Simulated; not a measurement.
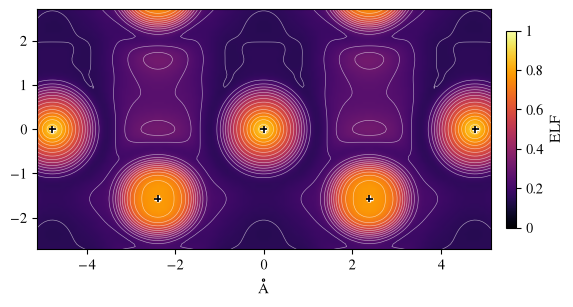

The ELF on a plane through atoms (crosses mark nuclei in the plane).

Method: Kohn-Sham DFT of a periodic cell, PBE0, built-in PAW.

Candidates:
A. AgRh, a = 2.73 Å, b = 2.73 Å, c = 4.78 Å, α = 90.00°, β = 90.00°, γ = 120.00°. Space group P-6m2; a cell that goes back to a database of computed crystals (as listed there, or changed since), not necessarily the ambient phase.
B. HgTe, a = 6.36 Å, b = 6.36 Å, c = 6.36 Å, α = 90.00°, β = 90.00°, γ = 90.00°. Space group Fm-3m; computed pressure about −4 GPa in this cell.

Q: Which candidate gave the map?

A: Candidate A: AgRh on the (110) plane of the conventional cell, which holds Ag and Rh. Ag–Rh (2.86 Å): the ELF is about 0.20 at the midpoint; no shared electron pair shows on this line.

Time and hardware: of two timed runs behind this (inputs of 2 atoms), the shorter took 11 s of wall time and the longer 53 s, on one NVIDIA H100 GPU, with 2 threads of AMD EPYC 7R13 (Zen 3). The hosts were shared, and the program was a development build.
